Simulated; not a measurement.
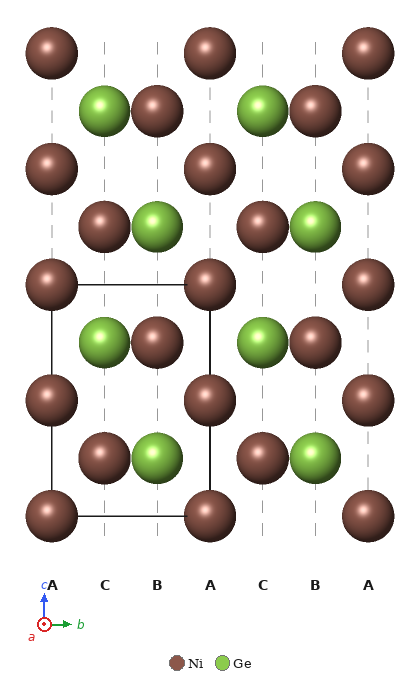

The picture looks along a close-packed row of the hexagonal mesh; c points upwards. The dashed lines mark the three columns A (0, 0), B (1/3, 2/3) and C (2/3, 1/3). The sequence starts with the first layer at or above the cell's origin.

System Ni₂Ge (space group P6_3/mmc, No. 194); source of the atomic positions: the end point of a relaxation with the program, DFT PBE, scalar-relativistic, plane waves, PAW.

Give the sequence of layers in one repeat, with element and column.

Answer. Ni(A) – Ge(B)+Ni(C) – Ni(A) – Ni(B)+Ge(C) (four layers in 5.10 Å).

Heights of the layers:

```tsv
layer	atoms (column)	height (Å)	to next (Å)
1	Ni(A)	0.00	1.28
2	Ge(B)+Ni(C)	1.28	1.28
3	Ni(A)	2.55	1.28
4	Ni(B)+Ge(C)	3.83	1.28
```

Timing: a run of the PBE cell relaxation behind this (6 atoms in its input) took 1.8 min of wall time on one thread of Intel Xeon Platinum 8375C (Ice Lake). The host was shared with other jobs. The program was a development build.
